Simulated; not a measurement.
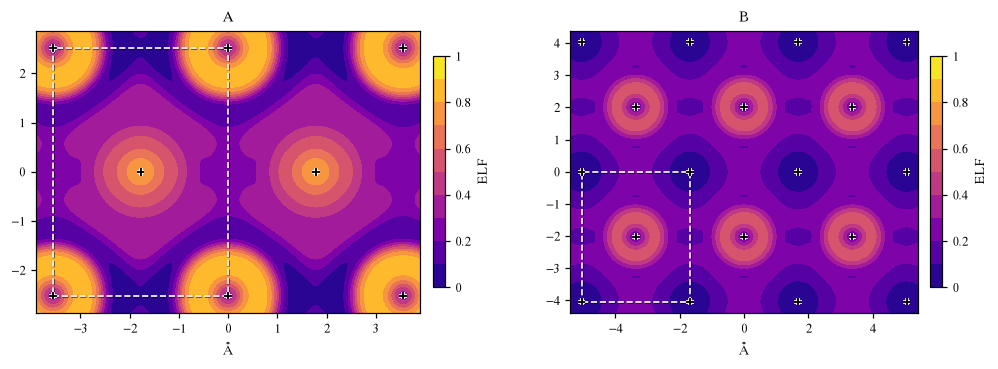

The electron localisation function of 2 systems, each on a plane through atoms (crosses mark nuclei in the plane).

Method: DFT PBEsol, scalar-relativistic, plane waves, PAW.

System 1: ZnPd, the (110) plane of the conventional cell. Space group P4/mmm; a cell that goes back to a database of computed crystals (as listed there, or changed since), not necessarily the ambient phase.

```yaml
crystal:
  lattice:
    - [2.85297, 0.00000, 0.00000]
    - [0.00000, 2.85297, 0.00000]
    - [0.00000, 0.00000, 3.36647]
  atoms:
    - { symbol: Zn, position: [0.50000, 0.50000, 0.50000] }
    - { symbol: Pd, position: [0.00000, 0.00000, 0.00000] }
```

System 2: YAu, the (011) plane of the conventional cell. Space group Pm-3m.

> Match each panel to its system.

Panel A is system 2, YAu: the plane holds Y and Au. Y–Au (3.08 Å): the ELF is about 0.25 at the midpoint; no localised pair shows between them. Panel B is system 1, ZnPd: the plane holds Zn and Pd. Zn–Pd (2.63 Å): the ELF is about 0.25 at the midpoint: no localised pair shows between them.

Wall times with 2 atoms in the input: PBEsol single point, 6.7 s on one thread of Arm Neoverse V1; PBEsol cell relaxation, 53 s on one thread (processor not recorded). This isn't a like-for-like benchmark. Some hosts were shared, so the times are rough. The program was a development build.
